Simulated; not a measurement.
System: MgTl, space group Pm-3m (No. 221).

Starting cell:
```yaml
crystal:
  lattice:
    - [3.62250, 0.00000, 0.00000]
    - [0.00000, 3.62250, 0.00000]
    - [0.00000, 0.00000, 3.62250]
  atoms:
    - { symbol: Mg, position: [0.00000, 0.00000, 0.00000] }
    - { symbol: Tl, position: [0.50000, 0.50000, 0.50000] }
```

Calculation: volume, enthalpy and cell of a crystal along a series of hydrostatic pressures at zero temperature, keeping its symmetry; changes are against the given cell; the k mesh follows the cell and the gap; plane waves with PAW datasets, Γ-centred k mesh; energies extrapolated to zero smearing. Level: PBEsol, no spin polarisation.

```tsv
setting	value
wave cutoff	420 eV
occupations	Gaussian
k mesh at zero pressure	12×12×12
smearing width at zero pressure	0.1 eV
```

The change of b equals the change of a; the change of c equals the change of a.

Predict the volume change, change of a and enthalpy change against applied pressure. The applied pressure takes the values −3, 0, 3, 8, 15, 30, 60 GPa.

The volume change falls from 9.70 % at applied pressure −3 GPa to −38.14 % at 60 GPa. The change of a falls from 3.13 % at applied pressure −3 GPa to −14.79 % at 60 GPa. The enthalpy change rises from −0.47 eV/atom at applied pressure −3 GPa to 6.56 eV/atom at 60 GPa. The solid is metallic at every point.

| applied pressure (GPa) | volume change (%) | change of a (%) | enthalpy change (eV/atom) |
| --- | --- | --- | --- |
| −3 | 9.70 | 3.13 | −0.47 |
| 0 | 0.00 | 0.00 | 0.00 |
| 3 | −6.24 | −2.13 | 0.43 |
| 8 | −13.45 | −4.70 | 1.10 |
| 15 | −20.10 | −7.21 | 1.96 |
| 30 | −28.78 | −10.70 | 3.63 |
| 60 | −38.14 | −14.79 | 6.56 |

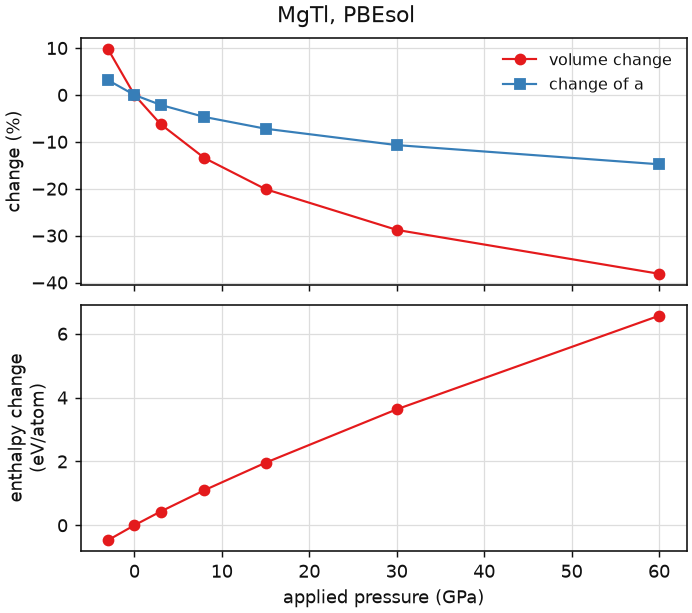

Run times: 7 timed runs behind this (inputs of 2 atoms) needed 6.5 to 19 s of wall time each (median 14 s), on one thread of Arm Neoverse V1. For example: PBEsol cell relaxation, 15 s. Launch command: `dft run input.yaml --threads 1 --pin off --max-ram 2560MiB --backend cpu --events-out ev --progress --plain --runs-dir out`. The hosts were shared, and the program was a development build.
